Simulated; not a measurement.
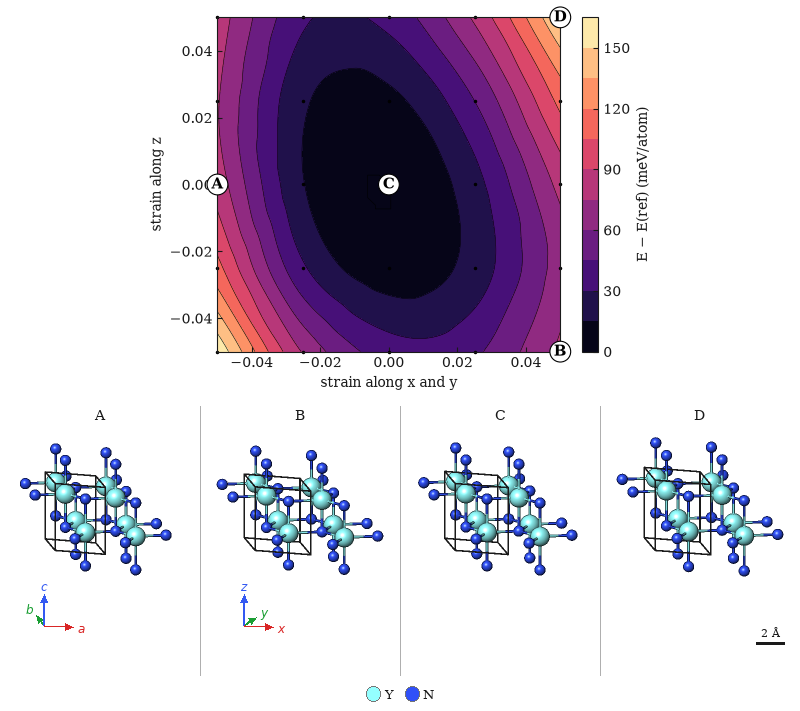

Solid YN (P6_3/mmc): the cell is strained equally along x and y and separately along z, with the atoms kept at their fractional coordinates. x, y and z are the Cartesian axes of the input. The map is interpolated between the computed points (dots). The lettered frames are marked on it. A ball-and-stick model of the cell of the calculation, repeated 2 × 2 × 1 with one cell outlined, seen slightly off an axis.

The calculation used an electronic-structure code, DFT PBE, scalar-relativistic, plane waves, PAW. Settings: plane-wave cutoff 420 eV; k-point mesh 9 × 9 × 6; occupations gaussian; smearing width 0.05 eV; no spin polarisation. Energies (free energies at the smearing named) are counted from the cell as listed in its source, which wasn't relaxed.

Question: What does the map show?

Answer: In pairs of (strain along x and y; strain along z): the lowest computed point lies at (0.000, 0.000) (0.0 meV/atom), the highest at (−0.050, −0.050) (161.9 meV/atom). The valley is tilted: raising the in-plane strain is made harder by raising the strain along z (cross term 0.35 of the geometric mean of the two curvatures). Over the ranges scanned the energy rises more along the first axis, the in-plane strain. The pressure runs from −14.6 GPa at (0.050, 0.050) to 25.3 GPa at (−0.050, −0.050). The frames lie at A (−0.050, 0.000): 83.7 meV/atom, B (0.050, −0.050): 77.8 meV/atom, C (0.000, 0.000): 0.0 meV/atom, D (0.050, 0.050): 150.9 meV/atom.

Run times: 25 of the runs behind this (PBE single point; inputs of 4 atoms) took 2.4 to 3.3 s of wall time each (median 2.8 s), on one thread (processor not recorded). The program was a development build.
